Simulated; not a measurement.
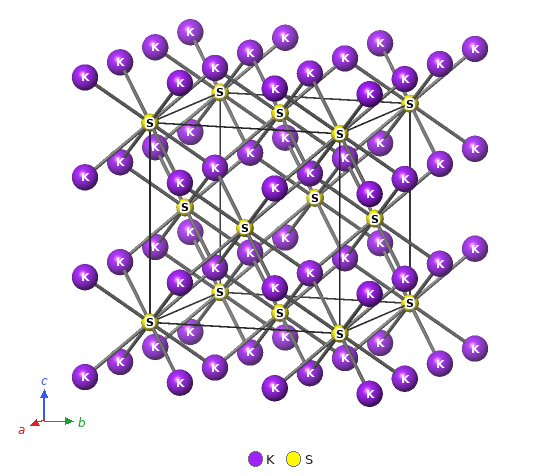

K2S (space group Fm-3m, No. 225): a calculation's input that goes back to an entry of the Crystallography Open Database (an earlier step may have relaxed or displaced it).

Bonds are taken as K–S below 3.6 Å. Atoms with one bond or none are removed and atoms with two bonds are replaced by edges, until no such atom is left.

Q: What kind of net remains, and which atoms are its nodes?

A: A binodal (4,8)-connected, three-periodic net: K is a 4-connected node; S is an 8-connected node, in the ratio 2:1.

Q: Which named net is it?

A: It is the flu net, known from fluorite.

Q: Is the net interpenetrated?

A: It is a single net, without interpenetration.

Q: How many nodes does the smallest cycle have?

A: Four.

The simplified net, drawn on the atoms' positions. Nodes are coloured by element. Edges to nodes outside the piece are drawn as stubs.

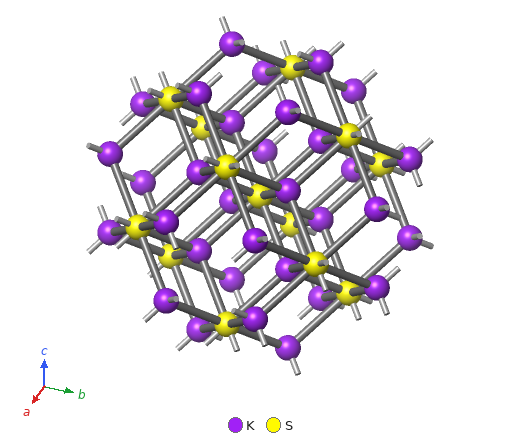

The PBE single point behind this (3 atoms in its input) took 18 s of wall time on one thread of Intel Xeon Platinum 8375C (Ice Lake), with a peak memory of 0.41 GiB. The host was shared, so the time is rough. The program was a development build.
